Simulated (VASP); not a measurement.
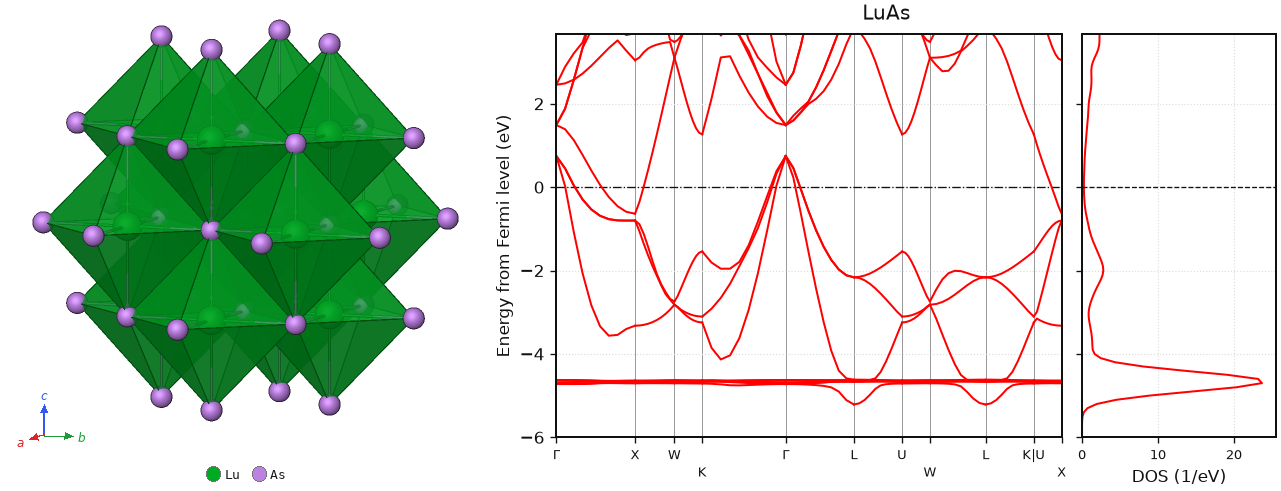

What does this figure show?

Band structure and density of states of rocksalt LuAs, space group Fm-3m (No. 225), 2 atoms in the primitive cell (cubic a = 5.610 Å), beside the structure. Computed with VASP: PBEsol, VASP PAW PBE potentials, release 64 (Lu, As), no spin polarisation, no spin-orbit coupling, 12×12×12 k mesh, 520 eV cutoff, Gaussian smearing of 0.1 eV. Energies are counted from the Fermi level. The DOS curve is built from the levels of the k mesh with Gaussians 0.55 eV wide, which also blur the band edges; ripples of that width can come from the mesh.

A metal: 4 bands cross the Fermi level along this path. Bands cross the Fermi level on Γ–X, X–W, K–Γ, Γ–L and U–X, and not on W–K, L–U, U–W, W–L and L–K. The density of states at the Fermi level is about 0.26 per eV and cell (mean within 0.25 eV), or 0.13 per atom.

The PAW data sets were made with another functional. Spin-orbit coupling is left out, which matters for Lu and As. Semilocal functionals put the filled 4f levels of Lu too high. The cell was derived from a database entry in an earlier step, so it needn't be the measured one. Bands are joined in order of energy, so crossings between the computed points show as kinks or gaps.

Timing: the PBEsol band structure behind this (2 atoms in its input) took 2.1 min on one MPI rank of AMD EPYC 9R14 (Zen 4). Launch command: `mpirun -np 1 vasp_std > vasp.out`. The host was shared with other jobs.
